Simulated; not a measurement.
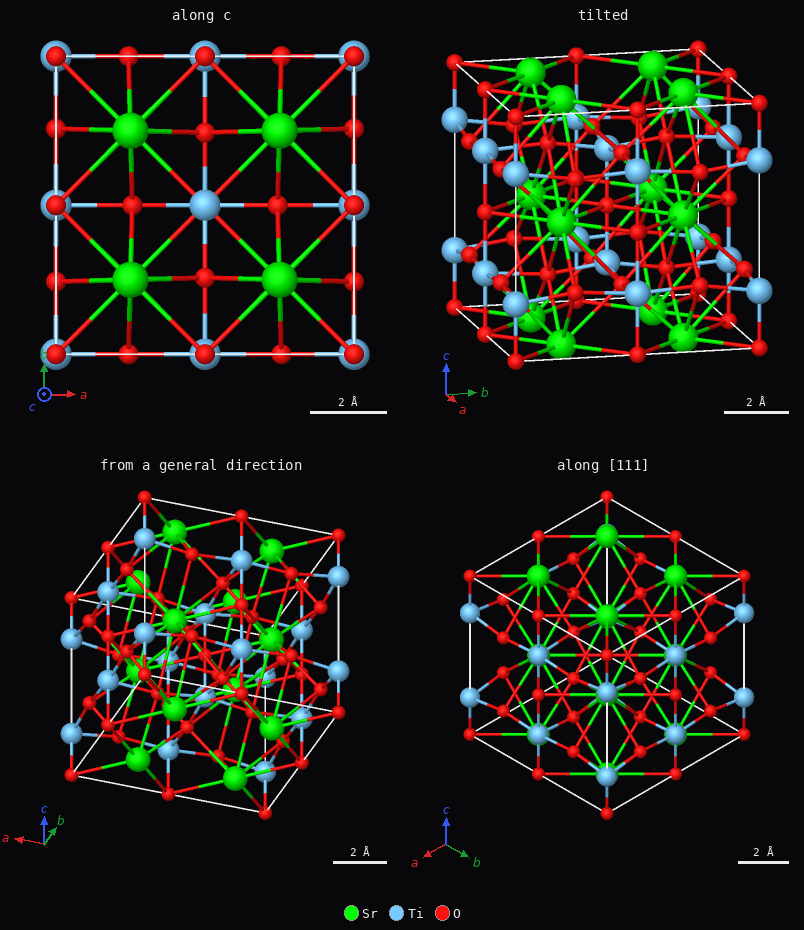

Ball-and-stick model, viewed along the c axis, slightly off an axis, from a general direction and along [111]. The conventional unit cell is outlined; an atom on or near a face, edge or corner is repeated at each equivalent position.

Unit-cell dimensions: a = 7.873 Å, b = 7.873 Å, c = 7.873 Å, α = 90.00°, β = 90.00°, γ = 90.00°.

The composition is Sr$_{4}$Ti$_{4}$O$_{11}$.

Q: What are the crystal system and the lattice centring?

A: Body-centred tetragonal.

Q: What does the coordination shell of O look like?

A: Each O has four Sr and two Ti in a distorted octahedral arrangement (about 2.7 to 2.9 Å to Sr, 1.8 to 2.0 Å to Ti).

Q: What is the topology of the bonding, in broad terms?

A: The bonds build a three-dimensional framework.

The structure comes from a structure listed in the Materials Project, repeated into a supercell with a point defect put in. Later steps of the study changed the cell or its atoms. A calculation with the program used it as input.

Time and hardware: the PBE path search behind this (19 atoms in its input) took 14 min (wall time) on 8 threads of AMD EPYC (Zen 3), with a peak memory of 2.2 GiB. The host was shared with other jobs. The program was a development build.
